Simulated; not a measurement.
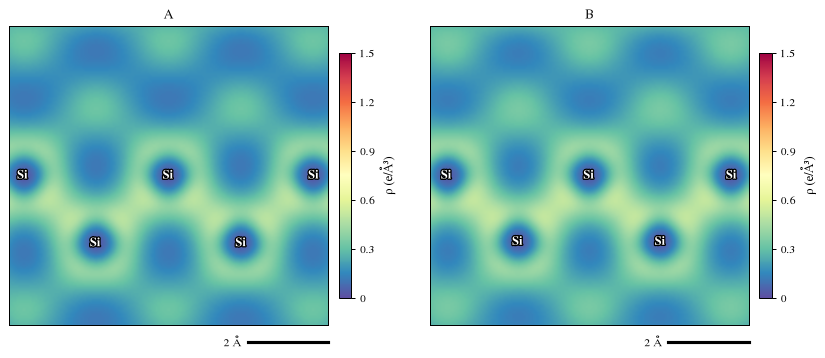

Si. The valence charge density (pseudo) of two cells that differ in size, on the (110) plane of each (indices in the axes of the calculation cell), at one length scale and on one colour scale: A has 14.9 Å³ an atom and B 14.1.

The calculation used Kohn-Sham DFT of a periodic cell, r2SCAN, built-in PAW.

The density is the valence pseudo-density of a PAW calculation; it isn't the true density close to the nuclei.

Q: What changes from the larger cell to the smaller?

A: From the larger cell to the smaller, the shortest Si–Si contact goes from 2.46 to 2.41 Å, and the density at its midpoint from 0.46 to 0.5 e/Å³; the pressure goes from 2.4 to 11 GPa.

Wall times with 2 atoms in the input: r2SCAN single point, 2.9 s; r2SCAN band structure, 3.6 s. They ran on 2 threads of AMD EPYC 7R13 (Zen 3). This isn't a like-for-like benchmark. The hosts were shared, and the program was a development build.
